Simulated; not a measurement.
## Electronic structure of Si24C24F (cell charge −1, with a compensating background) (cell with a defect) in real space

Input

```
crystal:
  lattice:
    - [3.0919365161, 5.3553911397, 5.0742922929]
    - [-6.1838730322, 0.0, 5.0742922929]
    - [3.0919365161, -5.3553911397, 5.0742922929]
  atoms:
    - { symbol: Si, position: [0.3339618959, 0.6671294715, 0.4987944152] }
    - { symbol: Si, position: [0.6635587524, 1.0001263344, 0.8331542501] }
    - { symbol: Si, position: [0.5062824337, 0.8321438664, 0.168668491] }
    - { symbol: Si, position: [0.4987944152, 0.3339618959, 0.6671294715] }
    - { symbol: Si, position: [0.3344780157, 0.1679375082, 1.0003083991] }
    - { symbol: Si, position: [0.6671294715, 0.4987944152, 0.3339618959] }
    - { symbol: Si, position: [1.0001263344, 0.8331542501, 0.6635587524] }
    - { symbol: Si, position: [0.8331542501, 0.6635587524, 1.0001263344] }
    - { symbol: Si, position: [0.1679375082, 1.0003083991, 0.3344780157] }
    - { symbol: Si, position: [0.8321438664, 0.168668491, 0.5062824337] }
    - { symbol: Si, position: [0.168668491, 0.5062824337, 0.8321438664] }
    - { symbol: Si, position: [1.0003083991, 0.3344780157, 0.1679375082] }
    - { symbol: Si, position: [0.499868629, 0.668151323, 0.8334258392] }
    - { symbol: Si, position: [0.8368114375, 1.0004428547, 0.1659647277] }
    - { symbol: Si, position: [0.668151323, 0.8334258392, 0.499868629] }
    - { symbol: Si, position: [0.6639317124, 0.3335912924, 0.9996244702] }
    - { symbol: Si, position: [0.5014363065, 0.1662291154, 0.3331831345] }
    - { symbol: Si, position: [0.8334258392, 0.499868629, 0.668151323] }
    - { symbol: Si, position: [0.1659647277, 0.8368114375, 1.0004428547] }
    - { symbol: Si, position: [0.9996244702, 0.6639317124, 0.3335912924] }
    - { symbol: Si, position: [0.3335912924, 0.9996244702, 0.6639317124] }
    - { symbol: Si, position: [1.0004428547, 0.1659647277, 0.8368114375] }
    - { symbol: Si, position: [0.3331831345, 0.5014363065, 0.1662291154] }
    - { symbol: Si, position: [0.1662291154, 0.3331831345, 0.5014363065] }
    - { symbol: C, position: [0.4596639384, 0.7915757072, 0.6237377792] }
    - { symbol: C, position: [0.7804025138, 0.1279130742, 0.9550981029] }
    - { symbol: C, position: [0.6277869092, 0.9581606691, 0.2931179847] }
    - { symbol: C, position: [0.6237377792, 0.4596639384, 0.7915757072] }
    - { symbol: C, position: [0.4576742061, 0.2930713005, 0.1260891193] }
    - { symbol: C, position: [0.7915757072, 0.6237377792, 0.4596639384] }
    - { symbol: C, position: [0.1279130742, 0.9550981029, 0.7804025138] }
    - { symbol: C, position: [0.9550981029, 0.7804025138, 0.1279130742] }
    - { symbol: C, position: [0.2930713005, 0.1260891193, 0.4576742061] }
    - { symbol: C, position: [0.9581606691, 0.2931179847, 0.6277869092] }
    - { symbol: C, position: [0.2931179847, 0.6277869092, 0.9581606691] }
    - { symbol: C, position: [0.1260891193, 0.4576742061, 0.2930713005] }
    - { symbol: C, position: [0.2918778606, 0.4599364444, 0.6241825371] }
    - { symbol: C, position: [0.6262463127, 0.7906469404, 0.9579422659] }
    - { symbol: C, position: [0.4599364444, 0.6241825371, 0.2918778606] }
    - { symbol: C, position: [0.4559841391, 0.1248690552, 0.7899825369] }
    - { symbol: C, position: [0.3027183823, 0.954726795, 0.128088121] }
    - { symbol: C, position: [0.6241825371, 0.2918778606, 0.4599364444] }
    - { symbol: C, position: [0.9579422659, 0.6262463127, 0.7906469404] }
    - { symbol: C, position: [0.7899825369, 0.4559841391, 0.1248690552] }
    - { symbol: C, position: [0.1248690552, 0.7899825369, 0.4559841391] }
    - { symbol: C, position: [0.7906469404, 0.9579422659, 0.6262463127] }
    - { symbol: C, position: [0.128088121, 0.3027183823, 0.954726795] }
    - { symbol: C, position: [0.954726795, 0.128088121, 0.3027183823] }
    - { symbol: F, position: [0.0448581845, 0.0448581845, 0.0448581845] }
  host:
    lattice:
      - [3.0919365161, 0.0, 0.0]
      - [-1.545968258, 2.6776955698, 0.0]
      - [0.0, 0.0, 5.0742922929]
    atoms:
      - { symbol: Si, position: [0.3333333333, 0.6666666667, 0.4995817072] }
      - { symbol: Si, position: [0.6666666667, 0.3333333333, 0.9995817072] }
      - { symbol: C, position: [0.3333333333, 0.6666666667, 0.8754182928] }
      - { symbol: C, position: [0.6666666667, 0.3333333333, 0.3754182928] }
total_charge: -1
basis:
  ecutwfc: 420
  xc_grid: 2
kpoints:
  mp_grid: { grid: [2, 2, 2], shift: [0.5, 0.5, 0.5] }
hamiltonian:
  xc: pbe
scf:
  occupations: { method: gaussian, width: 0.01 }
output:
  forces: true
  stress: false
  eigenvalues: true
  charged_corrections:
    defect_position: [0.05555556, 0.05555556, 0.05555556]
    epsilon: [[10.2148, 0.0, 0.0], [0.0, 10.2148, 0.0], [0.0, 0.0, 11.3838]]
  write_density: true
  write_potential: true
  elf: true
  volumetric_format: npy
relax:
  adjacent_minimum: "off"
  f_tol: 0.025
  max_steps: 45
```

Run with:

```sh
dft run input.yaml --threads 4 --pin off --max-ram 10240MiB --backend cpu --events-out ev --progress --plain --runs-dir out
```

Method: DFT PBE, scalar-relativistic, plane waves, PAW.

In a PAW calculation such maps are meaningful between the atoms, not at the nuclei.

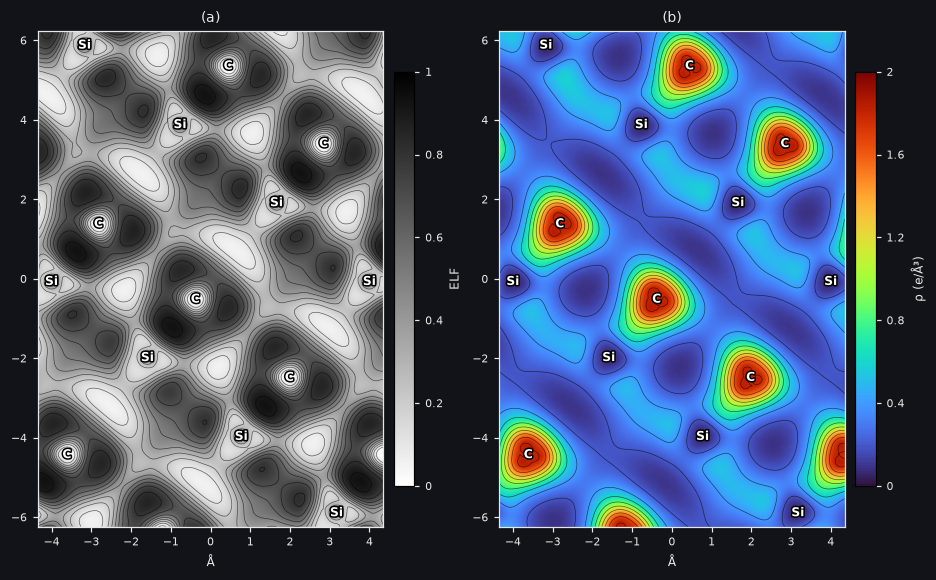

Figure 1. (a) ELF; (b) valence electron density on the (101̄) plane of the calculation cell.

> What do the fields say about this system?

The section cuts through Si and C sites. Atoms just off the plane (Si, 0.9 Å away and C, 0.9 Å away) can leave unmarked features too. Si–C (1.87 Å): ρ at the midpoint is about 0.92 e/Å³; the ELF peaks at about 0.95 between the atoms: a covalent bond. Si–C (1.90 Å): ρ is about 0.86 e/Å³ halfway; the ELF peaks at about 0.95 between the atoms, as expected for a covalent bond. Between the atoms the lowest density in this plane is 0.09 e/Å³.

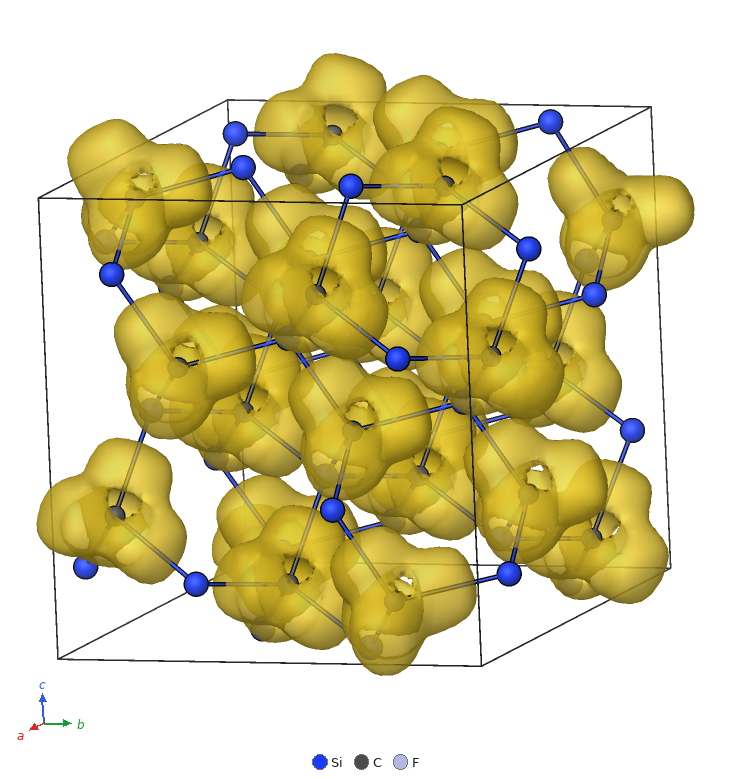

Figure 2. Isosurface of the electron localisation function at 0.7 (yellow), seen slightly off an axis. Core shells and regions of very low density are left out. Sticks mark near contacts.

> Describe the localisation domains.

At this value the surface marks out 24 regions on C in which the atom's valence shell and bonds are merged and one region wrapped around F (its valence shell), counted in one cell of 49 atoms. Regions shared between cells count once.


Si–C (1.85 Å): the ELF peaks at about 0.95 between the atoms (a covalent bond). Si–F (1.88 Å): the ELF peaks at about 0.80 in the valence shell of F, 0.6 Å from its nucleus, and is about 0.50 at the midpoint.

> Does the calculation make it a metal, or give it a gap?

It is gapped, with a Kohn–Sham gap of 2.7 eV at the computed k-points, an upper bound to the gap of this method.

Cost: a run of the PBE relaxation behind this (49 atoms in its input) took 26 s of wall time on 4 threads of Arm Neoverse V1, with a peak memory of 1 GiB. The machine was shared, and the program was a development build.
